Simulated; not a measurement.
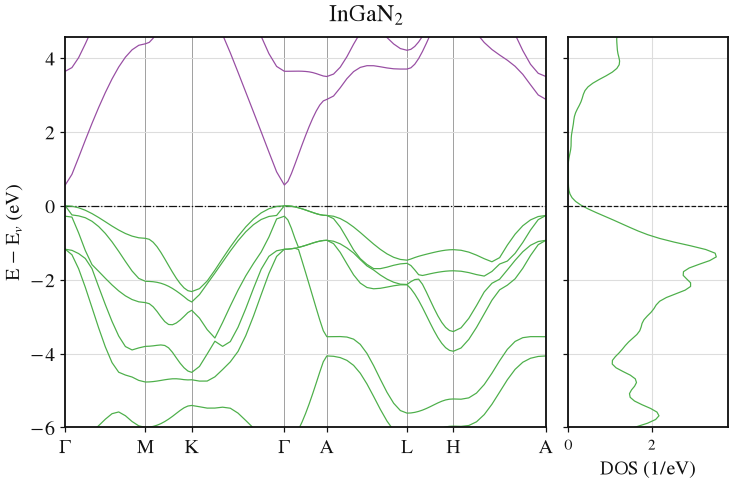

Band structure and density of states. Energies are counted from the top of the valence band. The path runs straight from each named point to the next. The DOS curve is built from the levels of the k mesh with Gaussians 0.55 eV wide, which also blur the band edges; ripples of that width can come from the mesh.

Calculation on InGaN2, space group P3m1, 4 atoms in the cell; a = 3.399 Å, c = 5.552 Å (hexagonal axes).

Level of theory: r2SCAN, all-electron LAPW, no spin polarisation, no spin-orbit coupling, 9×9×5 k mesh, Fermi-Dirac smearing of 0.05 eV.

Question: Read off the fundamental gap and say whether it is direct.

Answer: The material is gapped. The gap along this path is 0.56 eV and direct: both edges lie at Γ.

Question: What are the direct gaps at Γ, A and L?

Answer: The direct gaps are 0.56 eV at Γ, 3.14 eV at A and 5.17 eV at L.

Question: How many bands meet at the valence-band top?

Answer: Two bands meet at the valence-band top at Γ: it is doubly degenerate (spin aside).

Question: Where is the tallest peak of the filled states in the window?

Answer: Within the window shown, the tallest peak of the filled states lies 1.4 eV under the valence-band top, at about 3.5 states per eV and cell.

LDA, GGA and most meta-GGA functionals understate gaps. The cell is at −5 GPa in this functional. The cell comes from a database of computed structures, and whether it is the stable form of this composition wasn't checked.

Time and hardware: the r2SCAN band structure behind this (4 atoms in its input) took 40 s of wall time on 2 threads of AMD EPYC 7R43 (Zen 3). Command: `dft run input.yaml --threads 2 --pin off --max-ram 8192MiB --backend cpu --events-out ev --progress --plain --runs-dir out`. The host was shared, and the program was a development build.
